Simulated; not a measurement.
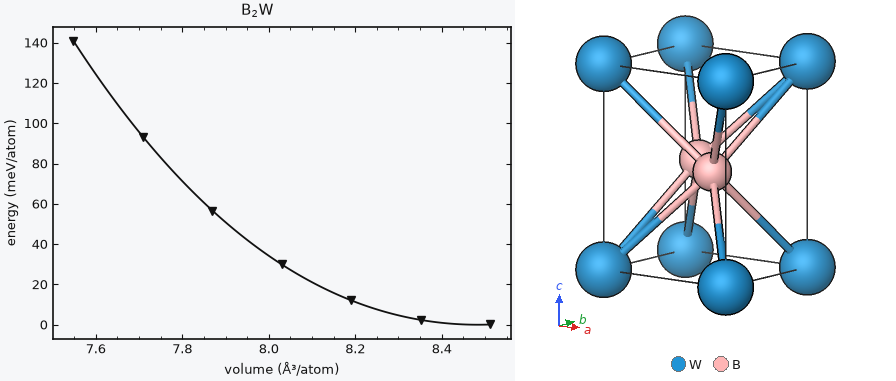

The picture above shows the energy against volume for B₂W, space group P6/mmm (No. 191). The conventional cell is drawn beside the plot.

Structure:
```
CELL_PARAMETERS angstrom
3.02000 0.00000 0.00000
-1.51000 2.61540 0.00000
0.00000 0.00000 3.05000
ATOMIC_POSITIONS crystal
W 0.00000 0.00000 0.00000
B 0.66667 0.33333 0.50000
B 0.33333 0.66667 0.50000
```

Calculation: all-electron LAPW DFT, no spin polarisation; energies at scaled volumes of the given cell, shape and fractions fixed, counted from the fit's minimum, third-order Birch-Murnaghan fit. Level: LDA.

- k mesh: 10×10×9
- occupations: Fermi–Dirac
- smearing width: 0.05 eV
- potentials: all electron LAPW, scalar relativistic
- program settings: basis error eV/atom 0.002

This calculation gives: equilibrium volume 8.48 Å³/atom and bulk modulus 360 GPa.

Now W is replaced by Zr on all its sites, which gives ZrB₂ in the same structure. The second calculation uses k mesh 10×10×8. How do these quantities change?

The equilibrium volume rises from 8.48 to 9.89 Å³/atom (+17 %) and the bulk modulus falls from 360 to 261 GPa (−28 %).

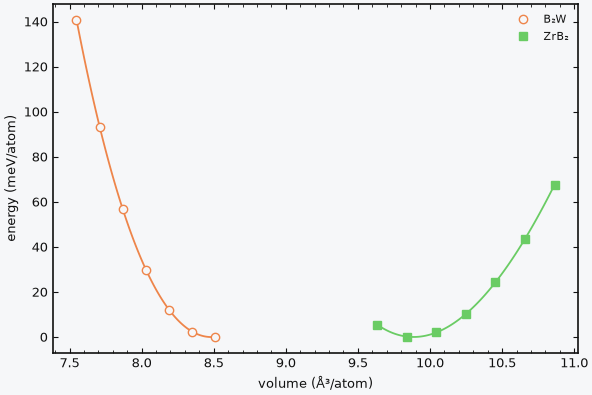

The two results together.

For B₂W, limits of the calculation: the fit and the printed pressures may not fully agree, or the minimum may lie near the end of the range; the atomic fractions, and in a volume scan the shape, are frozen while scaling, which makes layered, chain and framework solids too stiff.

For ZrB₂, limits of the calculation: the atomic fractions, and in a volume scan the shape, are frozen while scaling, which makes layered, chain and framework solids too stiff.

V0 and the bulk modulus come from third-order Birch–Murnaghan fits.

Run times: of two timed runs behind this (LDA equation of state; inputs of 3 atoms), the shorter took 36 s of wall time and the longer 2.2 min, on 2 threads of Arm Neoverse V2 or Intel Xeon at 2.5 GHz (Skylake/Cascade Lake). The hosts were shared, so the times are rough. The program was a development build.
